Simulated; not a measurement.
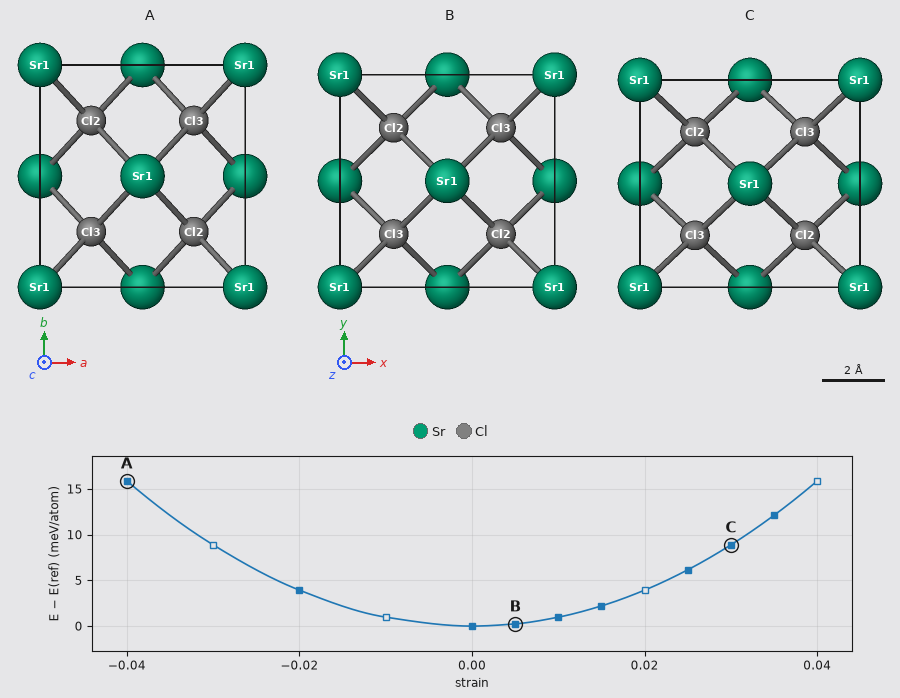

A scan of solid SrCl2 (Fm-3m): the cell is strained along x and oppositely along y, with the atoms kept at their fractional coordinates. x, y and z are the Cartesian axes of the input. The lettered frames are marked on the plot. Hollow markers are points alike by symmetry, not computed again. Style: ball-and-stick. Shown: the conventional cell (4 times the calculation's cell), along the c axis. Lengths and directions refer to the drawn axes.

All numbers below come from DFT r2SCAN, scalar-relativistic, plane waves, PAW. Settings: plane-wave cutoff 500 eV; k-point mesh 6 × 6 × 6; occupations gaussian; smearing width 0.05 eV; no spin polarisation. Energies (free energies at the smearing named) are counted from the cell as listed in its source, which wasn't relaxed.

Read off the main features of the energy profile.

Of the computed points the lowest is at the strain 0.00, 0.0 meV/atom. The curvature at zero strain, (1/V) d²E/dε², is about 110 GPa; it is C₁₁ + C₂₂ − 2C₁₂ with clamped ions. The distortion takes the space group from Fm-3m to Fmmm. At the strain −0.04 the cell of the drawing goes a 6.971 → 6.692 Å, b 6.971 → 7.250 Å.

Time and hardware: 9 of the runs behind this (r2SCAN single point; inputs of 3 atoms) needed 4.5 to 13 s of wall time each (median 10 s), on one thread of Arm Neoverse V1. Launch command: `dft run input.yaml --threads 1 --pin off --max-ram 2560MiB --backend cpu --events-out ev --progress --plain --runs-dir out`. The hosts were shared, and the program was a development build.
